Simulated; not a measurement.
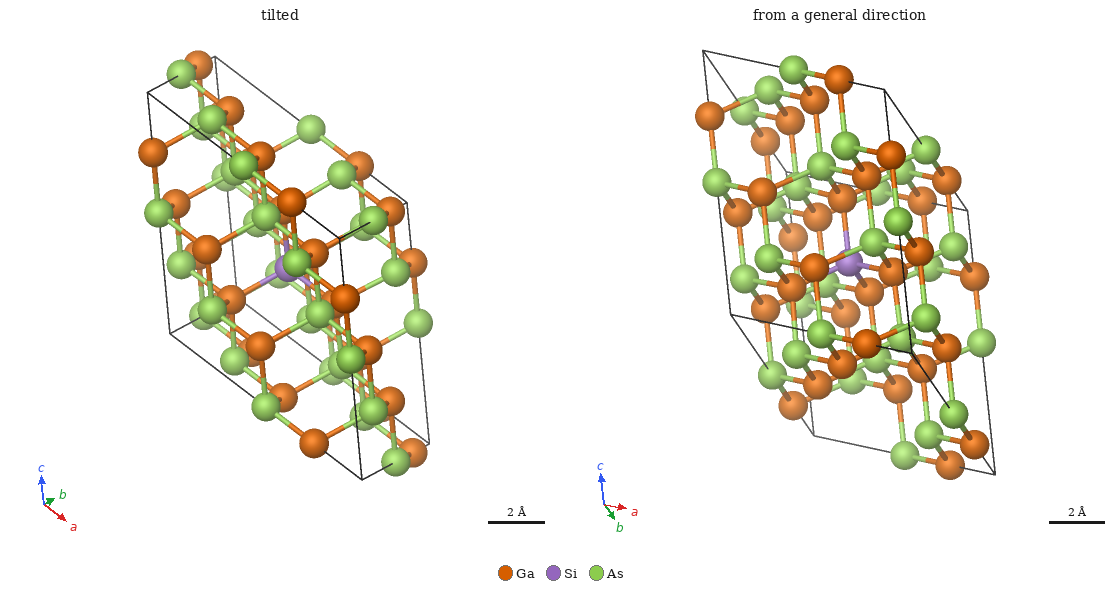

Ball-and-stick drawing of the structure, looking slightly off an axis and from a general direction. The supercell is drawn as a box. The host is GaAs, in a cell of 32 sites, and the cell carries a charge of -1.

How does this supercell depart from the perfect host?

Answer. Silicon on an arsenic site (a substitutional impurity). It is bonded to four Ga in a tetrahedral arrangement at about 2.4 Å.

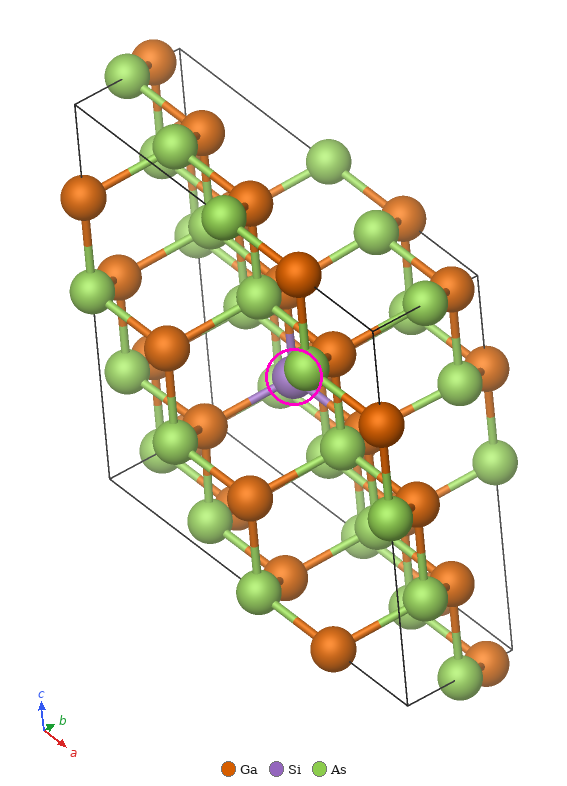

The same cell with a ring at the defect's site.

The atoms were relaxed in the host's cell with DFT PBEsol, scalar-relativistic, plane waves, PAW.

The PBEsol relaxation behind this took 7.4 min of wall time on 4 threads of Intel Xeon at 2.1 GHz (Emerald Rapids). Shared machine; development build.
